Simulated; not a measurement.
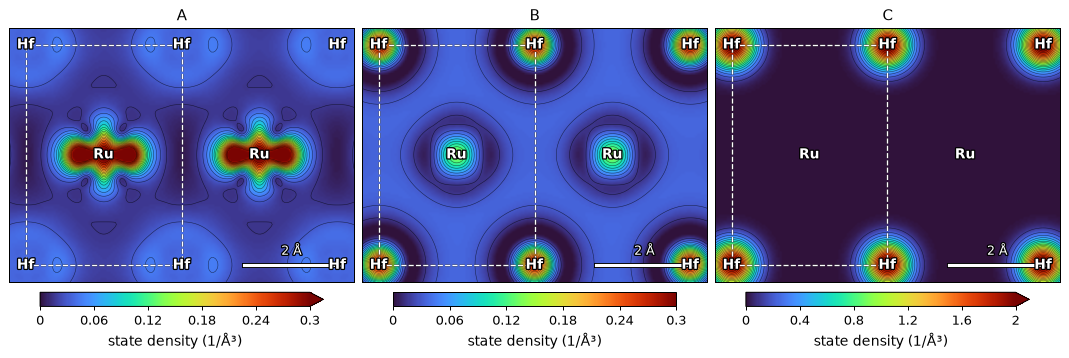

HfRu: densities of the states in three energy windows, on the (110) plane of the conventional cell.

Space group Pm-3m; the calculation finds a residual pressure of about 3 GPa at this fixed cell.

The calculation used DFT PBE, scalar-relativistic, plane waves, PAW.

Core electrons are frozen (PAW), so the fields are smoothed inside the atomic spheres.

```
Hf Ru
1.0
     3.23300    0.00000    0.00000
     0.00000    3.23300    0.00000
     0.00000    0.00000    3.23300
Hf Ru
1 1
Direct
  0.00000 0.00000 0.00000
  0.50000 0.50000 0.50000
```

Match the panels to the energy ranges (zero at the Fermi level): −11.94 to −11.82 eV, −7.9 to −5.2 eV and 0.0 to +1.2 eV.

Panel A: 0.0 to +1.2 eV, the empty states just over the Fermi level, mainly Ru 4d (50 %) and Hf 5d (45 %).
Panel B: −7.9 to −5.2 eV, the lower third of the occupied valence band, mainly Hf 6s (45 %) and Ru 5s (40 %).
Panel C: −11.94 to −11.82 eV, a separate group of bands, mainly Hf 4f (over 95 %).
The characters are Löwdin shares on a minimal set of atomic orbitals.

Time and hardware: of two timed runs behind this (inputs of 2 atoms), the shorter took 5.5 s of wall time and the longer 20 s, on one thread of Arm Neoverse N1. Launch command: `dft run input.yaml --threads 1 --pin off --max-ram 2560MiB --backend cpu --events-out ev --progress --plain --runs-dir out`. The hosts were shared, and the program was a development build.
